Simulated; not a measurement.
## TaGa32As16P15: single-point calculation (part 1 of 2)

- system: TaGa32As16P15 (defect cell, 64 atoms in the cell)
- method: DFT PBE, scalar-relativistic, plane waves, PAW, spin-polarised

The structure derives from a Materials Project entry.

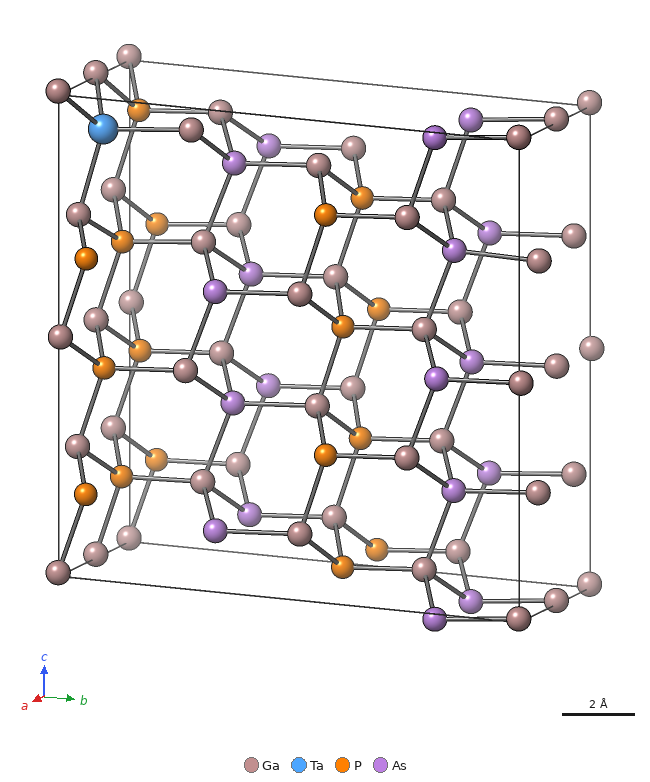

The structure as given in the input (ball-and-stick view of the cell of the calculation, seen slightly off an axis). An atom can appear more than once, as a periodic image.

### The input
```yaml
crystal:
  lattice:
    - [-7.860437, 1.0e-06, 1.0e-06]
    - [1.965109, 1.134556, -12.83453]
    - [1.0e-06, -13.614677, 0.0]
  atoms:
    - { symbol: Ga, position: [0.6249545659, 0.5064037095, 0.8748991536] }
    - { symbol: Ga, position: [0.1281969363, 0.5058458894, 0.8744860979] }
    - { symbol: Ga, position: [0.375989629, 0.5050050592, 0.6255068792] }
    - { symbol: Ga, position: [0.2501918616, 0.0031570843, 0.7491503962] }
    - { symbol: Ga, position: [0.8759073643, 0.5041694703, 0.6253953268] }
    - { symbol: Ga, position: [0.749100888, 0.0042940262, 0.7333128847] }
    - { symbol: Ga, position: [0.125870112, 0.5038710468, 0.375741709] }
    - { symbol: Ga, position: [0.0028178138, 0.0039477718, 0.4976329723] }
    - { symbol: Ga, position: [0.6260237153, 0.5035997312, 0.3754035039] }
    - { symbol: Ga, position: [0.498548737, 0.0038539467, 0.4967587852] }
    - { symbol: Ga, position: [0.8751966561, 0.5040298459, 0.1271471696] }
    - { symbol: Ga, position: [0.7512038946, 0.0024171463, 0.2519113377] }
    - { symbol: Ga, position: [0.3759204011, 0.5019256089, 0.1256371239] }
    - { symbol: Ga, position: [0.2508394532, 0.0031372242, 0.254373422] }
    - { symbol: Ga, position: [0.4895017191, 0.0018170678, 0.0092489606] }
    - { symbol: Ga, position: [0.0131355067, 0.0006113623, 0.0085854223] }
    - { symbol: Ga, position: [0.8131712145, 0.25880464, 0.9383337781] }
    - { symbol: Ga, position: [0.3108902818, 0.2448792194, 0.9375115241] }
    - { symbol: Ga, position: [0.5607916096, 0.2464197788, 0.6861092179] }
    - { symbol: Ga, position: [0.4369924046, 0.7487901494, 0.8124697811] }
    - { symbol: Ga, position: [0.0609540836, 0.246252116, 0.686252159] }
    - { symbol: Ga, position: [0.9370611505, 0.7466537748, 0.8123535348] }
    - { symbol: Ga, position: [0.3109283593, 0.2471809591, 0.4374857635] }
    - { symbol: Ga, position: [0.1861178098, 0.7461841519, 0.5617818221] }
    - { symbol: Ga, position: [0.8107587204, 0.2458591226, 0.4371597691] }
    - { symbol: Ga, position: [0.6856438463, 0.7450618285, 0.561612956] }
    - { symbol: Ga, position: [0.0616734706, 0.244623019, 0.1881125084] }
    - { symbol: Ga, position: [0.936493665, 0.7458909614, 0.3128818707] }
    - { symbol: Ga, position: [0.5600089075, 0.244653065, 0.1882422166] }
    - { symbol: Ga, position: [0.4362137024, 0.7448231551, 0.3123806606] }
    - { symbol: Ga, position: [0.6863620714, 0.7449726525, 0.0629152108] }
    - { symbol: Ga, position: [0.1852768291, 0.7413409036, 0.0639631409] }
    - { symbol: Ta, position: [0.7664843325, 0.0606346174, 0.9178140555] }
    - { symbol: P, position: [0.266263246, 0.0611428867, 0.9208350761] }
    - { symbol: P, position: [0.5092924994, 0.0629324065, 0.6657588943] }
    - { symbol: P, position: [0.3918606413, 0.5655802875, 0.7961851984] }
    - { symbol: P, position: [0.0200315076, 0.0628408875, 0.6669645443] }
    - { symbol: P, position: [0.890726926, 0.5629401431, 0.7965754198] }
    - { symbol: P, position: [0.265499642, 0.0637341788, 0.4218279916] }
    - { symbol: P, position: [0.140466666, 0.5627048883, 0.5467569636] }
    - { symbol: P, position: [0.7657569731, 0.0623763074, 0.4218231359] }
    - { symbol: P, position: [0.6404699761, 0.5619471224, 0.5464190266] }
    - { symbol: P, position: [0.017986349, 0.0612183263, 0.1772364074] }
    - { symbol: P, position: [0.8907644418, 0.5627644295, 0.2977841619] }
    - { symbol: P, position: [0.5135920945, 0.0615999174, 0.1780343944] }
    - { symbol: P, position: [0.3904680685, 0.5613734057, 0.2966454741] }
    - { symbol: P, position: [0.6402933979, 0.5612798848, 0.0469873273] }
    - { symbol: P, position: [0.1392711126, 0.5585358848, 0.0468821787] }
    - { symbol: As, position: [0.954643606, 0.8094411984, 0.9852910478] }
    - { symbol: As, position: [0.4509740539, 0.81045535, 0.9858162793] }
    - { symbol: As, position: [0.7040234666, 0.8133903481, 0.7334657731] }
    - { symbol: As, position: [0.5743616297, 0.3157990369, 0.857687444] }
    - { symbol: As, position: [0.2028187444, 0.813224283, 0.7336241584] }
    - { symbol: As, position: [0.0819194478, 0.3151557254, 0.8579113415] }
    - { symbol: As, position: [0.4529687532, 0.8128474744, 0.4839026156] }
    - { symbol: As, position: [0.3278450904, 0.3143409994, 0.6091915993] }
    - { symbol: As, position: [0.952530031, 0.8131633497, 0.4845772195] }
    - { symbol: As, position: [0.8278191598, 0.3132104563, 0.608868061] }
    - { symbol: As, position: [0.2033288771, 0.8120687972, 0.2348478772] }
    - { symbol: As, position: [0.0772950111, 0.313199147, 0.3594061219] }
    - { symbol: As, position: [0.7029733401, 0.8119871374, 0.2345703051] }
    - { symbol: As, position: [0.5779092918, 0.3131364531, 0.3595030947] }
    - { symbol: As, position: [0.8278449283, 0.3134869436, 0.1122564412] }
    - { symbol: As, position: [0.3276789978, 0.3110586699, 0.109348738] }
magnetization:
  spin_polarized: true
basis:
  ecutwfc: 420
  fft_grid_basis: typed
kpoints:
  mp_grid: { grid: [2, 1, 1] }
hamiltonian:
  xc: pbe
  pseudopotentials: { kind: paw }
scf:
  occupations: { method: gaussian, width: 0.05 }
  n_extra_bands: 23
output:
  forces: true
  stress: false
  eigenvalues: true
  bader: false
  write_density: false
  volumetric_format: npy
  populations: true
  band_densities: [{ e_range: [-0.84, -0.23] }, { e_range: [0.23, 0.84] }]
  dos:
    e_range: [-30, 8]
    de: 0.02
    method: { smearing: { sigma: 0.03, scheme: gaussian } }
    projected: { site_lists: { As: [As], Ga: [Ga], P: [P], Ta: [Ta] } }
checkpoint:
  read: start.run
  write: ck
  compress: false
  write_wavefunctions: false
  write_every: 100000
```

Hardware: 8 threads of Arm Neoverse N1, 98 GiB of memory available, shared host.

Command:
```bash
dft run input.yaml --threads 8 --pin off --max-ram 16384MiB --backend cpu --events-out ev --progress --plain --runs-dir out
```

### What the program printed
```
Warning: checkpoint.read: spin seed differs: saved 8f8c6281fe30…, current ec00cef56297…; the loaded state replaces the seed-built initial guess (but the starting_ns of a DFT+U solve that opens without the state's occupation matrices), so the run may converge into the producing seed's basin, or, where the symmetry group that follows from this deck's starting moments and starting_ns does not hold the saved magnetisation, lose that magnetisation at its first build. Where atoms have moved since the state was saved, this difference can also decide whether moments are moved with them. A self-consistent run of this deck without the state starts from its starting moments and, under a DFT+U term, its starting_ns
scf.n_extra_bands = 23 over 372 filled bands (N_el = 744.0): the run solves 395 bands
Engine: dft, aarch64-unknown-linux-gnu
Pseudopotentials: kind: paw
Pseudopotential: Ga, paw, valence charge 13, recommended cutoff 420 eV (normal), Ga.paw
Pseudopotential: Ta, paw, valence charge 13, recommended cutoff 420 eV (normal), Ta.paw
Pseudopotential: P, paw, valence charge 5, recommended cutoff 420 eV (normal), P.paw
Pseudopotential: As, paw, valence charge 15, recommended cutoff 420 eV (normal), As.paw
Functional definition: PBE
  parameter kappa = 0.804
  parameter beta = 0.06672455060314922
  exchange = pbe_x(kappa = kappa, mu = beta*pi^2/3)
  correlation = pbe_c(beta = beta)
Crystal: 64 atoms, lattice volume = 1373.517 Å³
Basis set: ecut = 420 eV, 26857 PW (Γ), exchange–correlation on 108×180×192 points (8 copies of the dense FFT grid, shifted against one another)
Bands: 395, of which v1, the nominal top of the filled ones, is band 372 counted from 1 (371 counted from 0)
Symmetry: 1 space group operations
Space group: P1 (ITA 1), of the structure as read, at distance tolerance 1.1e-4 Å
k-points: 2
Non-local potential: Ga, projectors of the file, l = 0: 2, l = 1: 2, l = 2: 3, l = 3: 1
Non-local potential: Ta, projectors of the file, l = 0: 3, l = 1: 2, l = 2: 2, l = 3: 1
Non-local potential: P, projectors of the file, l = 0: 2, l = 1: 2, l = 2: 2
Non-local potential: As, projectors of the file, l = 0: 2, l = 1: 2, l = 2: 3, l = 3: 1
PAW form: soft (Blöchl's): semilocal exchange-correlation on the pseudo side does not see the compensation charge
PAW one-centre angular grid: Ga, 590 points (default); XC on 64 Gauss nodes
PAW one-centre angular grid: Ta, 590 points (default); XC on 64 Gauss nodes
PAW one-centre angular grid: P, 110 points (default); XC on 64 Gauss nodes
PAW one-centre angular grid: As, 590 points (default); XC on 64 Gauss nodes
Initial density: read from a saved state, or passed on in memory by an earlier SCF of this step, an earlier step, the calling program or the single point that the run made first
Stability of the state it starts from, as read at its close in the collinear treatment: not read negative (Ritz values of 1 − χ₀K, real part plus size of imaginary part, from 0.89 to 1.0, by its mixing steps under no symmetry); its run was given moments
Initial wavefunctions: pseudopotential atomic-orbital guess
Functional: x = pbe(κ = 0.804, μ = 0.2195149727645171), c = pbe(β = 0.06672455060314922)
iter 1 solved again at ethr=1.04e-7 eV; its pass at ethr=3.10e-3 eV (dr2=7.71e-4 eV) is discarded
SCF iter   1: F=—  HF=-220038.738332 eV  |F-HF|=—  |Δ(HF+E_count)|=         —  Δρ=3.69e-7 (↑3.69e-7 ↓3.57e-7)  dr2=8.40e-9  dr2_m=3.12e-10  M=0.000 μB ∫|m|=0.000 μB  β_m=0.30  ethr=1.04e-7  ⟨swp⟩=4.0  Hψ=11156  notcnv=0
eigensolver tolerance schedule: the retry pair's looser diagonalisation over-reported the residual by 91693.78 of it (diagonalisation noise at an unbounded share of the residual, at the tolerance the schedule requests for it); recorded, not acted on — ethr = c·dr2/N_el stays at c = 1.0e-1
preconditioner: auto → Resta (q_TF=auto, 2.463 Å⁻¹)  ε∞=4.7  [insulator: Δε(μ)=0.488 eV  Ē_g=12.472 eV  σ=0.050 eV  W_gap=1.00  n_scr=334 (ndim 8)  ℏωp=24.0 eV  f_vac=0.034  D(μ)=0.00/eV (n_scr^D=0)  ε∞_Penn≈4.7]
spin=Collinear: Resta preconditioning applied to the charge; magnetization (m = ρ↑ − ρ↓) channel mixes plain (no charge-response kernel on spin).
SCF iter   2: F=—  HF=-220038.738467 eV  |F-HF|=—  |Δ(HF+E_count)|=   1.35e-4  Δρ=2.16e-7 (↑2.05e-7 ↓2.16e-7)  dr2=2.49e-9  dr2_m=2.36e-10  M=0.000 μB ∫|m|=0.000 μB  β_m=0.31  ethr=1.13e-12  ⟨swp⟩=9.5  Hψ=8110  notcnv=0
SCF iter   3: F=-220038.738467 eV  HF=-220038.738467 eV  |F-HF|=2.07e-9  |Δ(HF+E_count)|=  9.02e-10  Δρ=1.81e-7 (↑1.72e-7 ↓1.81e-7)  dr2=1.47e-9  dr2_m=1.83e-10  M=0.000 μB ∫|m|=0.000 μB  ethr=1.00e-12  ⟨swp⟩=1.5  Hψ=3230  notcnv=0
SCF 1 converged in 3 iterations: F = -220038.738467 eV  dr2 = 1.47e-9
  greatest PAW one-centre occupation: 0.999 electrons in one spin orbital (limit 2), on the Ta atom at site 32 (counted from 0), in its partial waves of l = 0
NSCF: frozen V_eff on 2 k-points
SCF converged after 3 iterations
Magnetization: 0.0000 μB (372.0000 up, 372.0000 down)
Absolute magnetization: 0.0001 μB (∫|ρ↑−ρ↓|, with the PAW one-centre terms)
Spin contamination: 0.0000 ħ² per cell (⟨S²⟩ above its minimum at these occupations)
Per-site moments (μB) at R_I (Å): [(2.8276564248041285e-7, 0.9822703175329717), (-1.528037182899852e-8, 0.9839226955276777), (1.3358215373937763e-8, 0.9839238030928688), (1.0150200452690623e-8, 0.9853575593947175), (1.459608037286206e-8, 0.9843227415093716), (1.5328653529051604e-7, 0.9709111055087676), (8.63385488850435e-9, 0.9835223100629231), (-9.892166567800883e-8, 0.9746654207761517), (-7.303237203316325e-9, 0.9829273151434231), (6.82477956351393e-8, 0.973188805762484), (-2.114097559151518e-7, 0.981389087188187), (5.1644995020087994e-8, 0.9790633577910617), (4.3960046893302624e-8, 0.9842480136113613), (-1.481095821978218e-7, 0.9668528010336264), (-8.485710859307606e-8, 0.9733061542071518), (-1.1107465356001346e-7, 0.9737785360948472), (-1.7396193503086535e-8, 0.9942541770494938), (-3.172309867265124e-8, 0.972784331149741), (-3.5228829906369087e-8, 0.97201360606661), (6.385630489944596e-8, 0.9699768816317887), (3.1923702145472244e-8, 0.9714155042738234), (6.121995975886893e-9, 0.9726291554912564), (-9.17435945140204e-9, 0.9712151724798007), (-5.228715795916177e-9, 0.9713853023037363), (-2.7996654759131097e-9, 0.9714068271055087), (-9.307453967416351e-8, 0.969455900241817), (6.773252307965427e-8, 0.9713299202233041), (-2.1464658558563487e-8, 0.9695169013916565), (6.361711272240534e-8, 0.9695445965640759), (-3.394383851258956e-9, 0.9712309758810039), (-1.59088714377331e-8, 0.9725205961849703), (2.6513418881399886e-7, 0.9678703882476255), (9.098853216003871e-7, 1.0494423452420245), (5.613291332155988e-7, 0.972784331149741), (5.652253953467516e-7, 0.9709111055087676), (2.3005330954844823e-7, 0.9699768816317887), (-8.360986742278697e-7, 0.9714155042738234), (-5.5146552619521446e-8, 0.9726291554912564), (-2.8779315860853397e-7, 0.9668528010336264), (4.642386029418858e-9, 0.9713853023037363), (1.3759400492275234e-9, 0.9714068271055087), (1.6134406379496212e-8, 0.969455900241817), (-1.10263764814267e-6, 0.9713299202233041), (-3.1132869323061805e-7, 0.9695169013916565), (-6.940015422923147e-7, 0.9695445965640759), (5.679444395254185e-9, 0.9712309758810039), (-3.389355517221896e-8, 0.9725205961849703), (5.495946087343063e-8, 0.9678703882476255), (8.148216472461666e-7, 0.9987996666791298), (9.496730564874788e-8, 0.9994970184643658), (-3.568930256060457e-7, 1.0008299558851697), (1.0324001252205295e-6, 0.9971517327057439), (3.330096824384296e-8, 0.998884502706624), (-8.027180204866396e-8, 0.9996640665845541), (-1.1252494203488835e-8, 0.9986399439469972), (3.937991121402808e-8, 0.9983415059625458), (-5.21149211375371e-8, 0.9984524903087932), (5.001800958152698e-10, 0.9986320845007718), (-1.0540026485861085e-8, 0.9993981831386127), (-1.3002244680429611e-8, 0.9982737929813983), (8.9618385711417e-9, 0.9978646550416667), (3.4706040198598785e-8, 0.9979554774766884), (-1.3264204388099367e-6, 0.9942541770494938), (2.5588252379363003e-8, 0.9976250084898943)]
Free energy (F): -220038.738467 eV
Harris-Foulkes:  -220038.738467 eV  (|F-HF|=2.07e-9)
Internal energy: -220038.738467 eV  (E = F + TS)
E sigma→0 (E₀):  -220038.738467 eV
Fermi energy:    8.106590 eV
--- Per-component energies (eV) ---
  E_band       = -6107.903674
  E_kinetic    = 6792.969576
  E_local      = -102488.515416  (includes V_loc(G=0)·N_el)
  E_nonlocal   = 3385.011301
  E_hartree    = 50060.991139
  E_xc         = -4625.668703
  E_vxc        = -4248.582675  (∫ρ·V_xc dr)
  E_paw        = -109943.249290  (= ΣΔE_a)
  E_vpaw       = -9670.769609  (= ΣTr[D̂ρ^β])
  E_aug_tail   = -0.003483  (compensation charges beyond the density's cutoff)
  E_ewald      = -63220.273591
  E_smearing   = -0.000000  (= −TS)
  E_closure    = 0.000000  (closes the sum)
  Σ components = -220038.738467   (vs F -220038.738467, Δ=0.00e0)
--- Forces (eV/Å), atoms counted from 1 ---
  atom   1  Ga     0.00214160     0.00205180    -0.00095280
  atom   2  Ga    -0.00111065     0.00325557     0.00030569
  atom   3  Ga    -0.00085336    -0.00014883     0.00121445
  atom   4  Ga    -0.00207260    -0.00257900     0.00109298
  atom   5  Ga     0.00029032    -0.00012029     0.00069791
  atom   6  Ga    -0.00676347     0.00655392    -0.00213259
  atom   7  Ga    -0.00021950     0.00037924     0.00005810
  atom   8  Ga    -0.00051937     0.00272490     0.00100998
  atom   9  Ga    -0.00037608     0.00063156     0.00131369
  atom  10  Ga    -0.00049880    -0.00091858    -0.00058723
  atom  11  Ga     0.00033331    -0.00090639    -0.00050010
  atom  12  Ga     0.00250110    -0.00314013     0.00261524
  atom  13  Ga    -0.00105081    -0.00074212     0.00097087
  atom  14  Ga    -0.00146953    -0.00271792     0.00763035
  atom  15  Ga    -0.00363788     0.00411128    -0.01030228
  atom  16  Ga     0.00880913    -0.01380675     0.00319247
  atom  17  Ga     0.00733448    -0.00044299    -0.00419595
  atom  18  Ga     0.00013741     0.00270193     0.00455917
  atom  19  Ga     0.00136780     0.00357184     0.00070967
  atom  20  Ga    -0.00056962    -0.00063875    -0.00580271
  atom  21  Ga     0.00177714     0.00039032    -0.00244568
  atom  22  Ga     0.00130260     0.00052587    -0.00132098
  atom  23  Ga     0.00009872     0.00045200    -0.00463873
  atom  24  Ga     0.00031161     0.00216873     0.00263364
  atom  25  Ga     0.00181047     0.00088331    -0.00031531
  atom  26  Ga     0.00112564    -0.00221442     0.00008126
  atom  27  Ga    -0.00135907     0.00220244     0.00143400
  atom  28  Ga     0.00001794    -0.00216915    -0.00063984
  atom  29  Ga     0.00157812    -0.00033828     0.00166042
  atom  30  Ga     0.00001602    -0.00077592     0.00085736
  atom  31  Ga     0.00097576     0.00409557     0.00144543
  atom  32  Ga    -0.00000523     0.00167763    -0.00330703
  atom  33  Ta    -0.00591457     0.00879204    -0.00410431
  atom  34  P      0.00361879     0.00084174     0.00448012
  atom  35  P     -0.00016481    -0.00810458     0.00133776
  atom  36  P     -0.00111043     0.00000925    -0.00085701
  atom  37  P     -0.00311586     0.00731930    -0.00090611
  atom  38  P      0.00052421    -0.00206719    -0.00068219
  atom  39  P     -0.00182456    -0.00035346    -0.00361393
  atom  40  P      0.00018221     0.00012453    -0.00240854
  atom  41  P     -0.00027596    -0.00294433     0.00207913
  atom  42  P     -0.00011246    -0.00066905    -0.00070016
  atom  43  P     -0.00171778    -0.00382050    -0.00259823
  atom  44  P      0.00077325     0.00051216    -0.00054583
  atom  45  P     -0.00352906     0.00248579     0.00047251
  atom  46  P     -0.00085347     0.00028770    -0.00048855
  atom  47  P     -0.00063831    -0.00060767     0.00258264
  atom  48  P      0.00038522     0.00181114     0.00327233
  atom  49  As    -0.00137045    -0.00290073     0.00074070
  atom  50  As    -0.00009676    -0.00527883    -0.00191729
  atom  51  As     0.00084826    -0.00115799    -0.00009500
  atom  52  As     0.00452277     0.00137515     0.00052734
  atom  53  As    -0.00137452     0.00010538     0.00374366
  atom  54  As    -0.00148089     0.00422810    -0.00089146
```

The run behind this (64 atoms in its input, 3 SCF iterations) needed 11 min of wall time on 8 threads of Arm Neoverse N1. The machine was shared, so the time is rough. The program was a development build.
